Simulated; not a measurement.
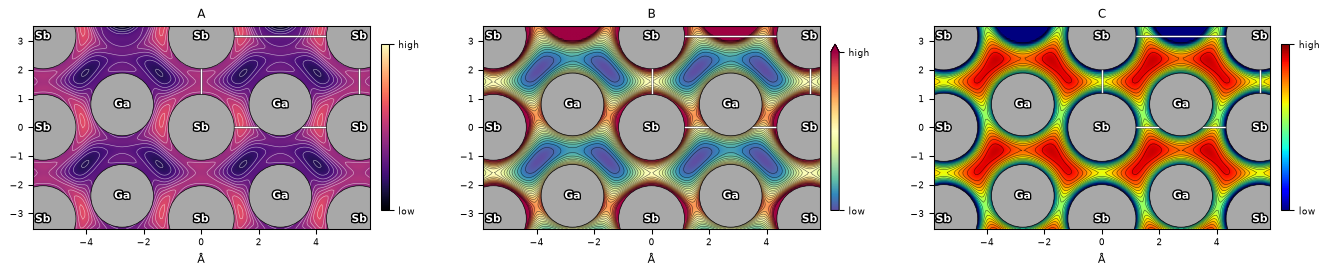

GaSb: 3 fields on the (010) plane of the conventional cell, with unlabelled colour scales. Grey discs cover the atomic cores.

Space group I-4m2; a cell that goes back to a database of computed crystals (as listed there, or changed since), not necessarily the ambient phase.

Computed with an electronic-structure code, Kohn-Sham DFT of a periodic cell, PBE, built-in PAW.

Q: Which field does each panel show? The fields are: electron localisation function, electrostatic potential energy of an electron and valence pseudo-density.

A: Panel A: electron localisation function. Panel B: valence pseudo-density. Panel C: electrostatic potential energy of an electron (low next to the atoms, rising into the space between them). From the grid: Ga–Sb (2.87 Å): ρ is about 0.29 e/Å³ halfway; the ELF peaks at about 0.60 between the atoms. Sb–Sb (3.18 Å): the density is about 0.22 e/Å³ at the midpoint; the ELF is about 0.45 at the midpoint.

The PBE single point behind this (2 atoms in its input) took 6.3 s (wall time) on 2 threads of Arm Neoverse V1, with a peak memory of 0.4 GiB. The host was shared with other jobs. The program was a development build.
